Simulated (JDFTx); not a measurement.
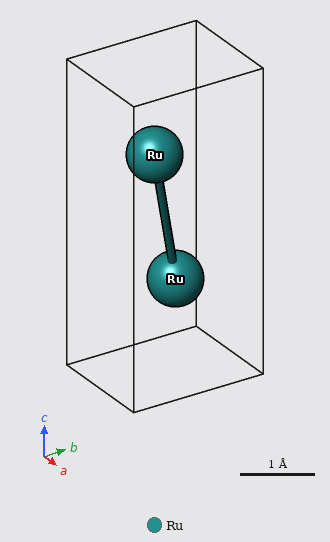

Figure 1. The input geometry (ball-and-stick view of the cell of the calculation, seen slightly off an axis). An atom can appear more than once, as a periodic image. Near neighbours in the periodic cell (some may lie outside the picture): Ru has 12 Ru at 2.65 to 2.71 Å.

# Geometry relaxation, with input and output: Ru (part 1 of 2)

The run: geometry relaxation of Ru (P6₃/mmc, 2 atoms in the cell). Method and program: Kohn-Sham DFT of a periodic cell, PBE with D3, PseudoDojo-SR-PBE-0.5-standard, no spin polarisation (JDFTx 1.7.0 (patched build)).

The structure derives from an entry of the Crystallography Open Database.

## Output
```
*************** JDFTx 1.7.0 (patched build) ***************

Input parsed successfully to the following command list (including defaults):
[... the input with its defaults ...]

---------- Setting up symmetries ----------

Found 24 point-group symmetries of the bravais lattice
Found 24 space-group symmetries with basis
Applied RMS atom displacement 2.95212e-10 bohrs to make symmetries exact.

---------- Initializing the Grid ----------
R =
[      5.11322     -2.55661            0  ]
[            0      4.42818            0  ]
[            0            0      8.09162  ]
unit cell volume = 183.213
G =
[    1.22881   0.709455         -0  ]
[          0    1.41891          0  ]
[          0         -0   0.776505  ]
Minimum fftbox size, Smin = [  44  44  68  ]
Chosen fftbox size, S = [  48  48  70  ]

---------- Initializing tighter grid for wavefunction operations ----------
R =
[      5.11322     -2.55661            0  ]
[            0      4.42818            0  ]
[            0            0      8.09162  ]
unit cell volume = 183.213
G =
[    1.22881   0.709455         -0  ]
[          0    1.41891          0  ]
[          0         -0   0.776505  ]
Minimum fftbox size, Smin = [  32  32  48  ]
Chosen fftbox size, S = [  32  32  48  ]

---------- Exchange Correlation functional ----------
Initalized PBE GGA exchange.
Initalized PBE GGA correlation.

---------- Setting up pseudopotentials ----------
Width of ionic core gaussian charges (only for fluid interactions / plotting) set to 0

Reading pseudopotential file 'pseudo/Ru.upf':
  'Ru' pseudopotential, 'PBE' functional
  Generated using ONCVPSP code by D. R. Hamann
  16 valence electrons, 4 orbitals, 6 projectors, 1001 radial grid points, with lMax = 2
    4S    l: 0   occupation:  2.0   eigenvalue: -2.806593
    4P    l: 1   occupation:  6.0   eigenvalue: -1.705763
    4D    l: 2   occupation:  7.0   eigenvalue: -0.191184
    5S    l: 0   occupation:  1.0   eigenvalue: -0.155807
  Core radius for overlap checks: 1.34 bohrs.

Initialized 1 species with 2 total atoms.

Folded 1 k-points by 11x11x6 to 726 k-points.

---------- Setting up k-points, bands, fillings ----------
Reduced to 64 k-points under symmetry.
Computing the number of bands and number of electrons
Calculating initial fillings.
nElectrons:  32.000000   nBands: 23   nStates: 64

----- Setting up reduced wavefunction bases (one per k-point) -----
average nbasis = 2381.963 , ideal nbasis = 2381.898

Initializing DFT-D3 calculator:
	Parameters set for gga-PBE functional
	s6:  1.000  s_r6:  1.217
	s8:  0.722  s_r8:  1.000
	Per-atom parameters loaded for:
	Ru:  sqrtQ[a0]:  5.816  Rcov[a0]:  2.135  CN: [ 0.00 1.86 8.89 ]

---------- Setting up ewald sum ----------
Optimum gaussian width for ewald sums = 2.018630 bohr.
Real space sum over 1521 unit cells with max indices [  6  6  4  ]
Reciprocal space sum over 2057 terms with max indices [  5  5  8  ]

Computing DFT-D3 correction:
# coordination-number Ru 10.909 10.909
# diagonal-C6 Ru 239.01 239.01
EvdW_6 =   -0.016478
EvdW_8 =   -0.024338

---------- Allocating electronic variables ----------
Initializing wave functions:  linear combination of atomic orbitals
Note: number of bands (23) exceeds available atomic orbitals (20)
Ru pseudo-atom occupations:   s ( 2 0 )  p ( 6 )  d ( 8 )
	FillingsUpdate:  mu: +0.849758590  nElectrons: 32.000000
LCAOMinimize: Iter:   0  F: -190.4288663420541354  |grad|_K:  2.128e-03  alpha:  1.000e+00
	FillingsUpdate:  mu: +0.892860531  nElectrons: 32.000000
LCAOMinimize: Iter:   1  F: -190.4862929538527112  |grad|_K:  5.575e-05  alpha:  7.119e-01  linmin:  2.497e-01  cgtest: -9.068e-01
	FillingsUpdate:  mu: +0.892876263  nElectrons: 32.000000
[... 4 lines of inner loops ...]
LCAOMinimize: Iter:   4  F: -190.4863294821248019  |grad|_K:  3.513e-07  alpha:  9.459e-01  linmin:  2.889e-05  cgtest:  2.750e-01
	FillingsUpdate:  mu: +0.891840337  nElectrons: 32.000000
LCAOMinimize: Iter:   5  F: -190.4863294835702732  |grad|_K:  8.684e-09  alpha:  6.912e-01  linmin:  2.125e-02  cgtest: -7.446e-02
LCAOMinimize: Converged (|Delta F|<1.000000e-06 for 2 iters).

--------- Lattice Minimization ---------

Computing DFT-D3 correction:
# coordination-number Ru 10.909 10.909
# diagonal-C6 Ru 239.01 239.01
EvdW_6 =   -0.016478
EvdW_8 =   -0.024338

-------- Electronic minimization -----------
Will mix electronic density at each iteration.
	FillingsUpdate:  mu: +0.891840337  nElectrons: 32.000000
	FillingsUpdate:  mu: +0.885666306  nElectrons: 32.000000
SCF: Cycle:  0   F: -190.550021620709487   dF: -6.369e-02   |Residual|: 9.357e-02   |deigs|: 2.112e-01
	FillingsUpdate:  mu: +0.871622612  nElectrons: 32.000000
SCF: Cycle:  1   F: -190.557451428883155   dF: -7.430e-03   |Residual|: 2.737e-02   |deigs|: 1.654e-02
	FillingsUpdate:  mu: +0.868663134  nElectrons: 32.000000
SCF: Cycle:  2   F: -190.557687102329112   dF: -2.357e-04   |Residual|: 1.137e-02   |deigs|: 3.281e-03
	FillingsUpdate:  mu: +0.869186401  nElectrons: 32.000000
SCF: Cycle:  3   F: -190.557688926838949   dF: -1.825e-06   |Residual|: 2.872e-03   |deigs|: 8.657e-04
	FillingsUpdate:  mu: +0.868912454  nElectrons: 32.000000
SCF: Cycle:  4   F: -190.557695011906816   dF: -6.085e-06   |Residual|: 1.430e-03   |deigs|: 3.363e-04
	FillingsUpdate:  mu: +0.868666199  nElectrons: 32.000000
SCF: Cycle:  5   F: -190.557696815043869   dF: -1.803e-06   |Residual|: 5.362e-04   |deigs|: 3.155e-04
	FillingsUpdate:  mu: +0.868720070  nElectrons: 32.000000
SCF: Cycle:  6   F: -190.557696996259097   dF: -1.812e-07   |Residual|: 1.208e-04   |deigs|: 7.078e-05
	FillingsUpdate:  mu: +0.868706844  nElectrons: 32.000000
SCF: Cycle:  7   F: -190.557696996063385   dF: +1.957e-10   |Residual|: 8.988e-05   |deigs|: 2.075e-05
	FillingsUpdate:  mu: +0.868722121  nElectrons: 32.000000
SCF: Cycle:  8   F: -190.557697004835518   dF: -8.772e-09   |Residual|: 2.253e-05   |deigs|: 8.896e-05
	FillingsUpdate:  mu: +0.868721525  nElectrons: 32.000000
SCF: Cycle:  9   F: -190.557697004983169   dF: -1.477e-10   |Residual|: 7.047e-06   |deigs|: 4.720e-05
	FillingsUpdate:  mu: +0.868719407  nElectrons: 32.000000
SCF: Cycle: 10   F: -190.557697004965689   dF: +1.748e-11   |Residual|: 1.219e-05   |deigs|: 1.645e-05
	FillingsUpdate:  mu: +0.868720214  nElectrons: 32.000000
SCF: Cycle: 11   F: -190.557697005044361   dF: -7.867e-11   |Residual|: 5.074e-06   |deigs|: 2.656e-05
	FillingsUpdate:  mu: +0.868720746  nElectrons: 32.000000
SCF: Cycle: 12   F: -190.557697005066643   dF: -2.228e-11   |Residual|: 5.255e-07   |deigs|: 1.261e-05
SCF: Converged (|Delta E|<1.000000e-09 for 2 iters).

Setting wave functions to eigenvectors of Hamiltonian

Computing DFT-D3 correction:
# coordination-number Ru 10.909 10.909
# diagonal-C6 Ru 239.01 239.01
EvdW_6 =   -0.016478
EvdW_8 =   -0.024338
# Lattice vectors:
R =
[      5.11322     -2.55661            0  ]
[            0      4.42818            0  ]
[            0            0      8.09162  ]
unit cell volume = 183.213

# Strain tensor in Cartesian coordinates:
[            0            0            0  ]
[            0            0            0  ]
[            0            0            0  ]

# Stress tensor in Cartesian coordinates [Eh/a0^3]:
[  9.33282e-05            0            0  ]
[            0  9.33282e-05            0  ]
[            0            0  0.000104697  ]

# Ionic positions in lattice coordinates:
ion Ru   0.666666666666667   0.333333333333333   0.750000000000000 1
ion Ru   0.333333333333333   0.666666666666667   0.250000000000000 1

# Forces in Cartesian coordinates:
force Ru   0.000000000000000   0.000000000000000   0.000000000000000 1
force Ru   0.000000000000000   0.000000000000000   0.000000000000000 1

# Energy components:
   Eewald =     -163.9922064428763235
       EH =       28.3790911974614808
     Eloc =     -113.2056134138199184
      Enl =       15.5893037530991503
     EvdW =       -0.0408152045610547
      Exc =      -34.1493561023891417
 Exc_core =       11.6458407089515248
       KE =       65.2166765958079964
-------------------------------------
     Etot =     -190.5570789083262753
       TS =        0.0006180967403661
-------------------------------------
        F =     -190.5576970050666432

LatticeMinimize: Iter:   0  F: -190.557697005066643  |grad|_K:  5.434e-03

#--- Lowdin population analysis ---
# oxidation-state Ru +0.091 +0.091

Computing DFT-D3 correction:
# coordination-number Ru 10.924 10.924
# diagonal-C6 Ru 239.01 239.01
EvdW_6 =   -0.016502
EvdW_8 =   -0.024394

-------- Electronic minimization -----------
Will mix electronic density at each iteration.
	FillingsUpdate:  mu: +0.868720746  nElectrons: 32.000000
	FillingsUpdate:  mu: +0.870523167  nElectrons: 32.000000
SCF: Cycle:  0   F: -190.557723681718585   dF: -2.784e-06   |Residual|: 2.481e-04   |deigs|: 8.157e-06
	FillingsUpdate:  mu: +0.870492033  nElectrons: 32.000000
SCF: Cycle:  1   F: -190.557723761848280   dF: -8.013e-08   |Residual|: 9.438e-05   |deigs|: 3.916e-05
	FillingsUpdate:  mu: +0.870482298  nElectrons: 32.000000
SCF: Cycle:  2   F: -190.557723769657713   dF: -7.809e-09   |Residual|: 2.418e-05   |deigs|: 1.390e-05
	FillingsUpdate:  mu: +0.870487226  nElectrons: 32.000000
SCF: Cycle:  3   F: -190.557723770790290   dF: -1.133e-09   |Residual|: 1.233e-05   |deigs|: 7.432e-06
	FillingsUpdate:  mu: +0.870486254  nElectrons: 32.000000
SCF: Cycle:  4   F: -190.557723771010217   dF: -2.199e-10   |Residual|: 3.104e-06   |deigs|: 6.093e-06
	FillingsUpdate:  mu: +0.870485975  nElectrons: 32.000000
SCF: Cycle:  5   F: -190.557723771042276   dF: -3.206e-11   |Residual|: 4.410e-07   |deigs|: 7.485e-06
SCF: Converged (|Delta E|<1.000000e-09 for 2 iters).

Setting wave functions to eigenvectors of Hamiltonian

Computing DFT-D3 correction:
# coordination-number Ru 10.924 10.924
# diagonal-C6 Ru 239.01 239.01
EvdW_6 =   -0.016502
EvdW_8 =   -0.024394
# Lattice vectors:
R =
[      5.11051     -2.55526            0  ]
[            0      4.42583            0  ]
[            0            0      8.08681  ]
unit cell volume = 182.91

# Strain tensor in Cartesian coordinates:
[ -0.000530068            0            0  ]
[            0 -0.000530068            0  ]
[            0            0 -0.000594636  ]

# Stress tensor in Cartesian coordinates [Eh/a0^3]:
[  7.59434e-05            0            0  ]
[            0  7.59434e-05            0  ]
[            0            0  8.50211e-05  ]

# Ionic positions in lattice coordinates:
ion Ru   0.666666666666667   0.333333333333333   0.750000000000000 1
ion Ru   0.333333333333333   0.666666666666667   0.250000000000000 1

# Forces in Cartesian coordinates:
force Ru   0.000000000000000  -0.000000000000000  -0.000000000000000 1
force Ru  -0.000000000000000   0.000000000000000   0.000000000000000 1

# Energy components:
   Eewald =     -164.0826198179940150
       EH =       28.3402343653475981
     Eloc =     -113.0802579998305362
      Enl =       15.5900739623309033
     EvdW =       -0.0408963455918627
      Exc =      -34.1514614083599994
 Exc_core =       11.6458407001486819
       KE =       65.2219793936403249
-------------------------------------
     Etot =     -190.5571071503089229
       TS =        0.0006166207333426
-------------------------------------
        F =     -190.5577237710422764

LatticeMinimize: Iter:   1  F: -190.557723771042276  |grad|_K:  4.411e-03  alpha:  1.000e+00  linmin: -1.000e+00

#--- Lowdin population analysis ---
# oxidation-state Ru +0.091 +0.091

Computing DFT-D3 correction:
# coordination-number Ru 10.984 10.984
# diagonal-C6 Ru 239.01 239.01
EvdW_6 =   -0.016604
EvdW_8 =   -0.024634
```

Launch command: `jdftx -c 1 -i Ru.in -o Ru.out`.
